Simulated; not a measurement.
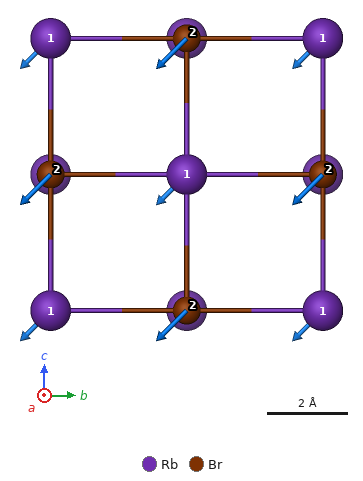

A scan of a crystal of RbBr (Fm-3m): the whole Br sublattice is shifted rigidly, towards the nearest copy of atom 2 (Br) at 4.847 Å, all else fixed. The picture shows the reference cell. The blue arrows give the direction of positive displacement. Style: ball-and-stick. Shown: the conventional cell (4 times the calculation's cell), along the a axis. Lengths and directions refer to the drawn axes.

The calculation used an electronic-structure code, DFT r2SCAN, scalar-relativistic, plane waves, PAW. Settings: plane-wave cutoff 500 eV; k-point mesh 6 × 6 × 6; occupations gaussian; smearing width 0.05 eV; no spin polarisation. Energies (free energies at the smearing named) are counted from the cell as listed in its source, which wasn't relaxed.

```
CELL_PARAMETERS angstrom
0.00000 3.42750 3.42750
3.42750 0.00000 3.42750
3.42750 3.42750 0.00000
ATOMIC_POSITIONS crystal
Rb 0.00000 0.00000 0.00000
Br 0.50000 0.50000 0.50000
```

Give the energy at each point (the displacement: −0.200, −0.150, −0.100, −0.050, 0.000, 0.050, 0.075, 0.100, 0.125, 0.150, 0.175, 0.200 Å).

Answer.
```
displacement (Å)  ΔE (meV/cell)
          −0.200           27.5
          −0.150           15.4
          −0.100            6.8
          −0.050            1.7
           0.000            0.0
           0.050            1.7
           0.075            3.8
           0.100            6.8
           0.125           10.7
           0.150           15.4
           0.175           21.0
           0.200           27.5
```

Points that are alike by symmetry were computed once.

The lowest computed point lies at the displacement 0.00 Å (0.0 meV/cell). A fit over the points gives a curvature at zero of about 1.4 eV/Å² per cell. The well is symmetric. At the highest point the shortest interatomic distance is 3.29 Å, against 3.43 Å in the reference. The distortion takes the space group from Fm-3m to Imm2.

The computed profile (hollow markers are points alike by symmetry):

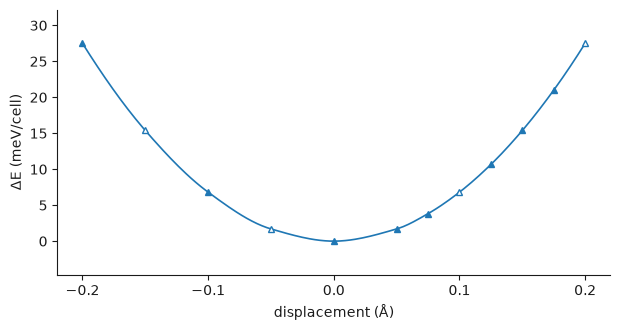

Cost: 8 of the runs behind this (r2SCAN single point; inputs of 2 atoms) took 4.5 to 13 s of wall time each (median 11 s), on one thread (processor not recorded). Launch command: `dft run input.yaml --threads 1 --pin off --max-ram 1228MiB --backend cpu --events-out ev --progress --plain --runs-dir out`. The program was a development build.
